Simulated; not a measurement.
## CO$_{2}$: Wannier-function calculation

The run: Wannier-function calculation of CO$_{2}$ (I-42d, 6 atoms in the cell). Method and program: DFT, PBE, plane waves, PAW, no spin polarisation.

The structure derives from an entry of the Crystallography Open Database. The geometry comes from this level: r2SCAN. Figures and captions count atoms from 1; the log counts them from 0 in places.

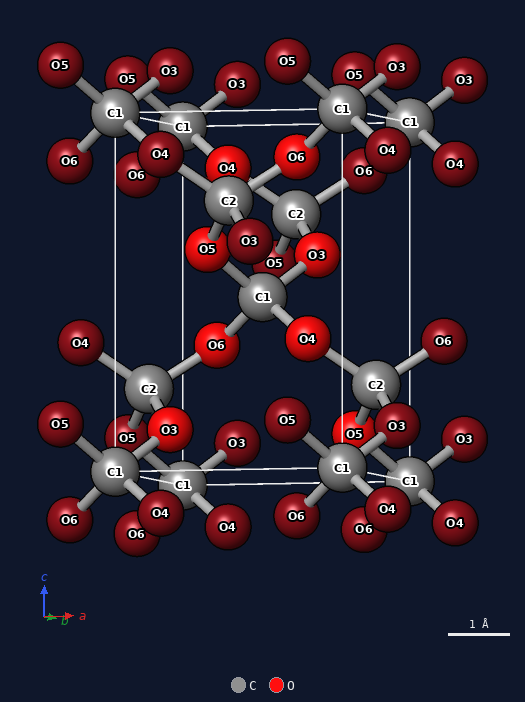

**Figure 1.** The input geometry (ball-and-stick view of the cell 2 times as large as that of the calculation, set on its symmetry axes, seen at an oblique angle; neighbours outside the cell are drawn fainter; atoms are numbered from 1 in the order of the input). Near neighbours in the crystal (not all of them lie inside the picture): C has 4 O at 1.39 Å; O has 2 C at 1.39 Å.

**Results in brief**

```tsv
quantity	value
outcome	converged
space group (tolerance 0.01 Å)	I-42d (122)
electrons treated	32
free energy	−2766.8719 eV
total spread of the Wannier functions	9.649 Å²
Fermi energy	5.456 eV
gap on the k-point mesh	7.81 eV
hardware	4 threads of Arm Neoverse V2, 24 GiB of memory available, shared host
wall time	2.6 s (CPU time 9.6 s)
peak memory	0.36 GiB
```

**Remarks**

Settings noted for this run: mesh.

**The input**
```yaml
crystal:
  lattice:
    - [-1.9548127153, 1.9548127153, 2.9673315043]
    - [1.9548127153, -1.9548127153, 2.9673315043]
    - [1.9548127153, 1.9548127153, -2.9673315043]
  atoms:
    - { symbol: C, position: [0.0, 0.0, 0.0] }
    - { symbol: C, position: [0.75, 0.25, 0.5] }
    - { symbol: O, position: [0.375, 0.2923507872, 0.4173507872] }
    - { symbol: O, position: [0.7076492128, 0.125, 0.0826492128] }
    - { symbol: O, position: [0.875, 0.9576492128, 0.5826492128] }
    - { symbol: O, position: [0.0423507872, 0.625, 0.9173507872] }
kpoints:
  mp_grid: { grid: [8, 8, 8] }
  band_path:
    path:
      - [[0.0, 0.0, 0.0], [-1.170486125498e-17, 1.170486125498e-17, 0.5], [0.25, 0.25, 0.25], [1.143618701531e-17, 0.5, -1.143618701531e-17], [0.0, 0.0, 0.0], [0.5, 0.5, -0.5], [0.3584971134941, 0.6415028865059, -0.3584971134941]]
      - [[-0.3584971134941, 0.3584971134941, 0.3584971134941], [0.0, 0.0, 0.0]]
      - [[-1.170486125498e-17, 1.170486125498e-17, 0.5], [-0.2169942269882, 0.2169942269882, 0.5]]
      - [[0.5, 0.5, -0.2169942269882], [0.5, 0.5, -0.5]]
    npoints: 10
hamiltonian:
  xc: pbe
scf:
  occupations: { method: fixed }
  n_extra_bands: 6
output:
  forces: false
  stress: false
  eigenvalues: true
  wannier:
    kmesh: [4, 4, 4]
    projections: [{ species: O, l: p, shell: 2 }]
    minimise: true
    write_hr: true
    conv_tol: 1.0e-08
    max_iter: 1000
  write_density: true
  write_potential: true
  elf: true
  volumetric_format: npy
```

**File wannier.win**
```
! dft wannier90 interface
! projections by site (counted from 0) and shell: 2 2P, 3 2P, 4 2P, 5 2P
! states of the run's bands (counted from 1): 5-16
! their least projectability: 0.5666
num_bands = 12
num_wann  = 12
num_iter  = 2000
conv_tol = 1e-8
conv_window = 5
guiding_centres = true
ws_search_size = 2 2 3
write_hr = true

begin unit_cell_cart
Ang
            -1.9548127153             1.9548127153             2.9673315043
             1.9548127153            -1.9548127153             2.9673315043
             1.9548127153             1.9548127153            -2.9673315043
end unit_cell_cart

begin atoms_frac
C                        0.0                      0.0                      0.0
C                       0.75                     0.25                      0.5
O                      0.375             0.2923507872             0.4173507872
O               0.7076492128                    0.125             0.0826492128
O                      0.875             0.9576492128             0.5826492128
O               0.0423507872                    0.625             0.9173507872
end atoms_frac

mp_grid = 4 4 4
```

Launch command:
```bash
dft run input.yaml --threads 4 --pin off --max-ram 5529MiB --backend cpu --events-out ev --progress --plain --runs-dir out
```

**Log**
```
scf.n_extra_bands = 6 over 16 filled bands (N_el = 32.0): the run solves 22 bands
Engine: dft, aarch64-unknown-linux-gnu
Pseudopotentials: kind: paw
Pseudopotential: C, paw, valence charge 4, recommended cutoff 420 eV (normal), C.paw
Pseudopotential: O, paw, valence charge 6, recommended cutoff 420 eV (normal), O.paw
Functional definition: PBE
  parameter kappa = 0.804
  parameter beta = 0.06672455060314922
  exchange = pbe_x(kappa = kappa, mu = beta*pi^2/3)
  correlation = pbe_c(beta = beta)
Crystal: 6 atoms, lattice volume = 45.356 Å³
Basis set: ecut = 420 eV, 901 PW (Γ)
Bands: 22, of which v1, the nominal top of the filled ones, is band 16 counted from 1 (15 counted from 0)
Symmetry: 8 space group operations
Space group: I-42d (ITA 122), of the structure as read, at distance tolerance 3.6e-5 Å
k-points: 59 of 512 (time reversal used)
Non-local potential: C, projectors of the file, l = 0: 2, l = 1: 2, l = 2: 1
Non-local potential: O, projectors of the file, l = 0: 2, l = 1: 2, l = 2: 1
PAW form: soft (Blöchl's): semilocal exchange-correlation on the pseudo side does not see the compensation charge
PAW one-centre angular grid: C, 110 points (default); XC on 64 Gauss nodes
PAW one-centre angular grid: O, 110 points (default); XC on 64 Gauss nodes
Initial density: superposition of atomic densities (neutral atoms: chi_scale 0, normalization atom), corrected by the library's trained network
Initial wavefunctions: pseudopotential atomic-orbital guess
Functional: x = pbe(κ = 0.804, μ = 0.2195149727645171), c = pbe(β = 0.06672455060314922)
SCF iter   1: F=—  HF=-2766.871017 eV  |F-HF|=—  |Δ(HF+E_count)|=         —  Δρ=5.88e-3  dr2=9.35e-3  ethr=1.77e-3  ⟨swp⟩=5.2  Hψ=5049  notcnv=0  defer=222
preconditioner: auto → none  [insulator: Δε(μ)=7.861 eV  Ē_g=19.338 eV  n_scr=14 (ndim 8)  ℏωp=31.2 eV  f_vac=0.029  ε∞_Penn≈3.6]
SCF iter   2: F=—  HF=-2766.871384 eV  |F-HF|=—  |Δ(HF+E_count)|=   3.67e-4  Δρ=2.85e-3  dr2=1.30e-3  ethr=2.92e-5  ⟨swp⟩=2.1  Hψ=2615  notcnv=0  defer=233
SCF iter   3: F=—  HF=-2766.871574 eV  |F-HF|=—  |Δ(HF+E_count)|=   1.90e-4  Δρ=1.31e-3  dr2=1.60e-4  ethr=4.05e-6  ⟨swp⟩=2.0  Hψ=2016  notcnv=0  defer=233
SCF iter   4: F=—  HF=-2766.871878 eV  |F-HF|=—  |Δ(HF+E_count)|=   3.05e-4  Δρ=2.85e-4  dr2=8.45e-6  ethr=4.99e-7  ⟨swp⟩=3.0  Hψ=2335  notcnv=0  defer=131
SCF iter   5: F=—  HF=-2766.871897 eV  |F-HF|=—  |Δ(HF+E_count)|=   1.87e-5  Δρ=2.97e-5  dr2=1.19e-7  ethr=2.64e-8  ⟨swp⟩=2.6  Hψ=2133  notcnv=0  defer=113
SCF iter   6: F=-2766.871897 eV  HF=-2766.871897 eV  |F-HF|=2.29e-9  |Δ(HF+E_count)|=   3.70e-7  Δρ=2.32e-6  dr2=9.68e-10  ethr=3.13e-10  ⟨swp⟩=8.3  Hψ=4642  notcnv=0
SCF 1 converged in 6 iterations: F = -2766.871897 eV  dr2 = 9.68e-10
  greatest PAW one-centre occupation: 0.866 electrons in one spin orbital (limit 2), on the O atom at site 5 (counted from 0), in its partial waves of l = 0
```

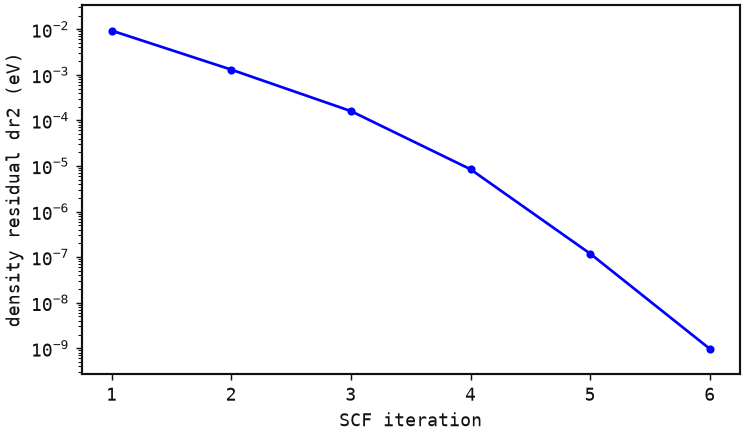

**Figure 2.** Convergence of the self-consistent field: density residual dr2 against the SCF iteration. The residual falls at every step.

```
NSCF: frozen V_eff on 94 k-points
NSCF: frozen V_eff on 16 k-points
the Wannier pass solved 16 of the 64 points of its mesh, and has the states at the others by symmetry: states obtained by the crystal's operations at points that were solved too leave a residual of 2.68e-13 eV (read by the count's bands and the next), within 8.33e-6 eV
SCF converged after 6 iterations
Free energy (F): -2766.871897 eV
Harris-Foulkes:  -2766.871897 eV  (|F-HF|=2.29e-9)
Internal energy: -2766.871897 eV  (E = F + TS)
E sigma→0 (E₀):  -2766.871897 eV
Fermi energy:    5.455749 eV
--- Per-component energies (eV) ---
  E_band       = -103.740918
  E_kinetic    = 886.161770
  E_local      = -1736.105434  (includes V_loc(G=0)·N_el)
  E_nonlocal   = 244.842782
  E_hartree    = 575.944590
  E_xc         = -388.476966
  E_vxc        = -492.451806  (∫ρ·V_xc dr)
  E_paw        = -832.355159  (= ΣΔE_a)
  E_vpaw       = -158.086958  (= ΣTr[D̂ρ^β])
  E_aug_tail   = 0.010075  (compensation charges beyond the density's cutoff)
  E_ewald      = -1516.893557
  E_smearing   = -0.000000  (= −TS)
  E_closure    = -0.000000  (closes the sum)
  Σ components = -2766.871897   (vs F -2766.871897, Δ=0.00e0)
--- Band table (eV; the first three rows and the last of 59) ---
  k-point 0: bands = ["-18.7777", "-13.5607", "-13.5607", "-12.8580", "-9.1938", "-4.3383", "-4.3383", "-3.0231", "0.8583", "1.7183", "2.9461", "4.1838", "4.1838", "4.5937", "4.5937", "5.0488", "13.2649", "15.0129", "15.0129", "15.0623", "17.9600", "18.4184"]
  k-point 1: bands = ["-18.6362", "-13.9379", "-13.5963", "-12.9454", "-8.8198", "-4.5469", "-4.1247", "-2.8367", "0.6929", "1.9851", "3.0619", "3.9953", "4.3171", "4.3550", "4.4909", "4.8876", "13.4309", "15.0012", "15.1775", "15.4028", "17.9357", "18.3040"]
  k-point 2: bands = ["-18.2226", "-14.7834", "-13.6686", "-13.1802", "-7.9710", "-4.9962", "-3.5713", "-2.4738", "0.3650", "2.5034", "2.9401", "3.3051", "4.2564", "4.2787", "4.6518", "4.8219", "13.7328", "14.9450", "15.7368", "15.7674", "17.7193", "18.4777"]
  k-point 58: bands = ["-16.7039", "-16.7039", "-13.8465", "-13.8465", "-5.1389", "-5.1389", "-3.0138", "-3.0138", "2.0631", "2.0631", "2.3199", "2.3199", "2.5684", "2.5684", "5.4397", "5.4397", "14.5527", "14.5527", "16.4638", "16.4638", "17.1061", "17.1061"]
Wannier search: line search 1 of at most 1000: gauge-dependent spread (as the search counts it) 0.3551832 Å², largest recent change 1.4e-1 Å² and fall left 2.0e-4 Å² against conv_tol 1.0e-8 Å², 0 stops escaped
```

**File wannier.spreads.toml**
```
omega_i_ang2 = 9.353356160663552
omega_d_ang2 = 0.0015888478622720587
omega_od_ang2 = 0.2937839409034322
omega_total_ang2 = 9.648728949429255
least_projectability = 0.5666389881397945
b_vectors_match_mmn = true
n_iter = 26
converged = true
rejected_fitted_steps = 1

[[wannier]]
r = [0.6604197388440758, 0.9270629720583731, 0.8073792165488792]
spread = 0.7274835426724491

[[wannier]]
r = [-1.0277497742069224, 1.2943929772923197, 2.159952310820278]
spread = 0.7274835507666726

[[wannier]]
r = [-0.9270629602658975, 1.2943926921613549, 2.2910449599248426]
spread = 0.7274835523539398

[[wannier]]
r = [1.2943928873257058, 1.0277497693479096, 3.77471070024405]
spread = 0.7274835524277101

[[wannier]]
r = [1.2943927830204338, 0.9270629458429348, 3.6436180595301204]
spread = 0.7274835534895701

[[wannier]]
r = [0.6604200235103584, 1.027749768630025, 0.6762865556905195]
spread = 0.7274835595584159

[[wannier]]
r = [2.8818756250752093, 0.6604197232321408, -0.6762865827916769]
spread = 0.7274835603170331

[[wannier]]
r = [2.982562501267546, 0.6604200345935037, -0.807379183154426]
spread = 0.7274835609100645

[[wannier]]
r = [2.9322190898291165, 0.4509453526726918, -0.7418328623871202]
spread = 0.9572151190602387

[[wannier]]
r = [1.5038673676983056, 0.9774063603158357, 3.7091643776145546]
spread = 0.9572151287726811

[[wannier]]
r = [-0.9774063425484587, 1.5038673675778143, 2.2254986147885165]
spread = 0.9572151302582732

[[wannier]]
r = [0.4509453484886621, 0.9774063271066629, 0.7418328552659964]
spread = 0.9572151388418406

[[curvature_check]]
after_line_search = 11
omega_tilde_before_ang2 = 0.3099044154601107
krylov_steps = 34
lowest_ritz_value_ang2 = -0.014123214674671066
residual_ang2 = 6.157949311813083e-13
settled = true
first_negative_step = 4
curvature_along_ang2 = -0.014114675394392213
angle_rad = 0.947422357337685
omega_tilde_after_ang2 = 0.3026501109812696
outcome = "escaped"

[[curvature_check]]
after_line_search = 26
omega_tilde_before_ang2 = 0.2953727887657042
krylov_steps = 34
lowest_ritz_value_ang2 = 0.0148111489462053
residual_ang2 = 1.623936688280364e-10
settled = true
outcome = "no-negative-curvature"
```

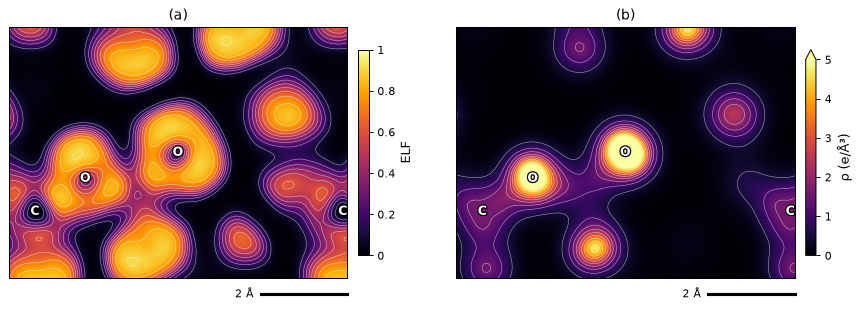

**Figure 3.** (a) ELF; (b) valence electron density on the (111) plane of the conventional cell. The section cuts through C and O sites. C–O (1.39 Å): the density is about 2.2 e/Å³ at the midpoint; the ELF peaks at about 0.85 between the atoms, which marks a polar covalent bond. Away from the nuclei the density in this plane falls to 0.02 e/Å³ at its lowest. The fields are those of the smooth PAW valence density.

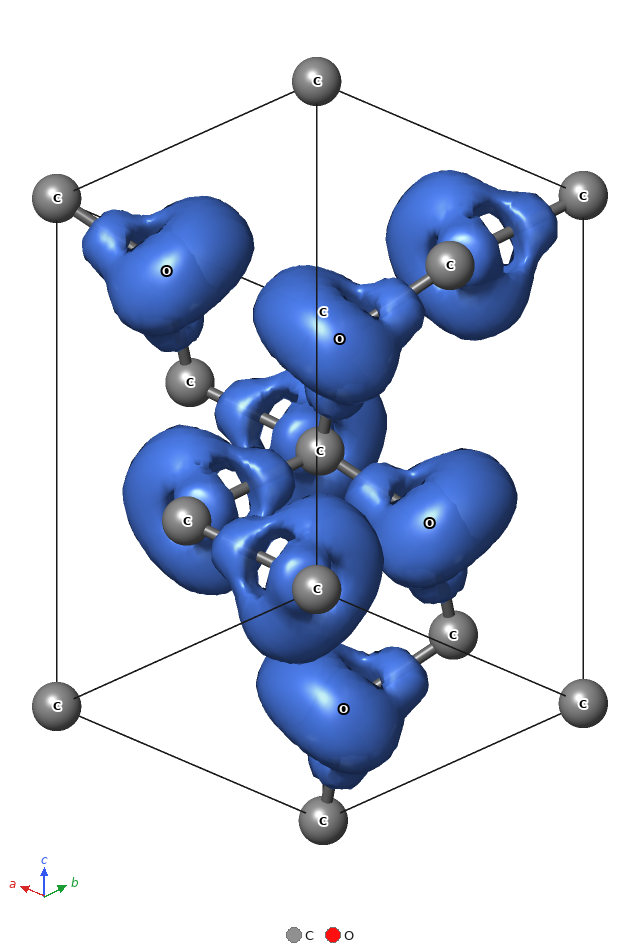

**Figure 4.** Isosurface of the ELF at 0.75 (blue), seen at an oblique angle. Only the valence region is drawn (cores and ρ < 0.01 e/Å³ removed). Sticks mark near contacts. The outline is the cell set on symmetry axes.
